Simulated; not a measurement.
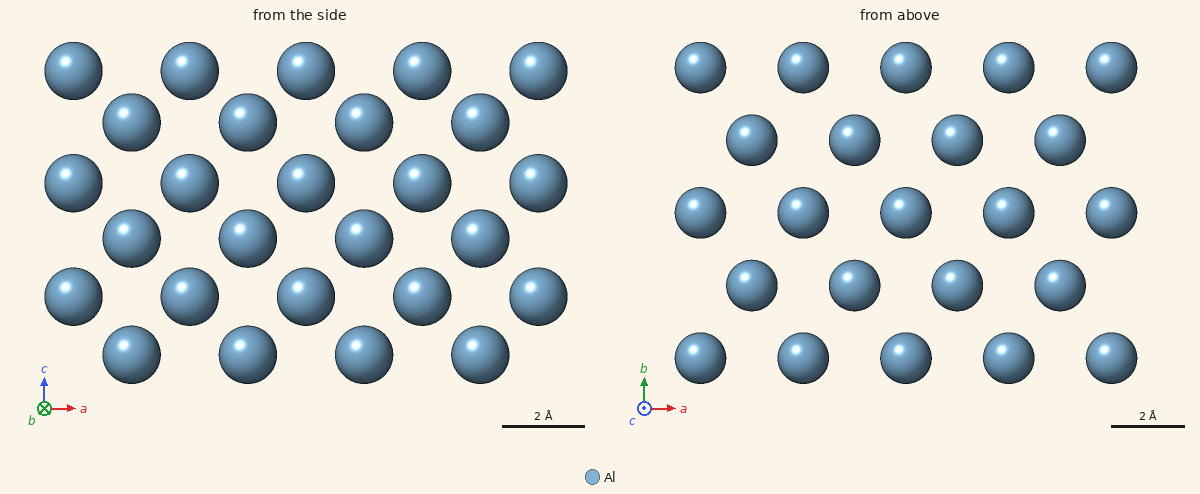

A spheres-only picture of a periodic slab, seen from the side and from above. The surface normal points up in side views; the vacuum is left out. 4×2 cells are drawn in the plane, with atoms at the edges repeated.

The cell holds 6 Al. The slab was cut from bulk Al (Fm-3m).

**Estimate the thickness.**

About 7 Å from the lowest to the highest atom.

**How are the atomic planes stacked?**

Six planes: Al / Al / Al / Al / Al / Al.

**Which (hkl) is this?**

(1 1 0).

Run with DFT PBEsol, scalar-relativistic, plane waves, PAW and these settings: a 420 eV plane-wave basis, a 10×7×1 sampling of the Brillouin zone, Gaussian smearing of 0.1 eV, no spin polarisation.

**How large is the work function at the top and at the bottom?**

3.90 eV on both faces.

Origin of the cell: a structure based on an entry of the Crystallography Open Database, from which, or from its relaxed cell, a slab was cut. The atoms were relaxed in a fixed cell with the program, DFT PBEsol, scalar-relativistic, plane waves, PAW, but for three held in place.

A run of the PBEsol relaxation behind this (6 atoms in its input) took 24 s on one thread of Intel Xeon 6975P-C (Granite Rapids), with a peak memory of 0.49 GiB. Launch command: `dft run input.yaml --threads 1 --pin off --max-ram 2560MiB --backend cpu --events-out ev --progress --plain --runs-dir out`. The host was shared, and the program was a development build.
